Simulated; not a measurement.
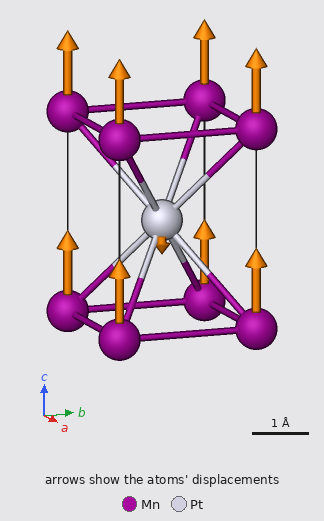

One vibrational mode of a crystal of MnPt at the zone centre. The orange arrows are the displacements of the atoms (eigenvector over the root of the mass), of arbitrary overall length and sign. Style: ball-and-stick. Shown: the cell of the calculation, slightly off an axis.

The calculation used an electronic-structure code, DFT LDA, scalar-relativistic, plane waves, PAW. (plane-wave cutoff 420 eV; k-point mesh 16 × 16 × 12; occupations gaussian; smearing width 0.2 eV; collinear spin)

The frequencies depend somewhat on the k-mesh and the smearing.

### Describe the mode and give its frequency.

This is the A₂u mode at 7.48 THz, the highest optical level, infrared-active by symmetry. The Mn sublattice moves against the Pt sublattice, along c; the kinetic energy is shared as Mn 78 %, Pt 22 %. In this calculation the crystal has no gap, so free carriers would screen its infrared response.

Time and hardware: a run of the LDA phonon calculation behind this took 2.2 min of wall time on one thread of Intel Xeon 6975P-C (Granite Rapids), with a peak memory of 1.7 GiB. The host was shared, and the program was a development build.
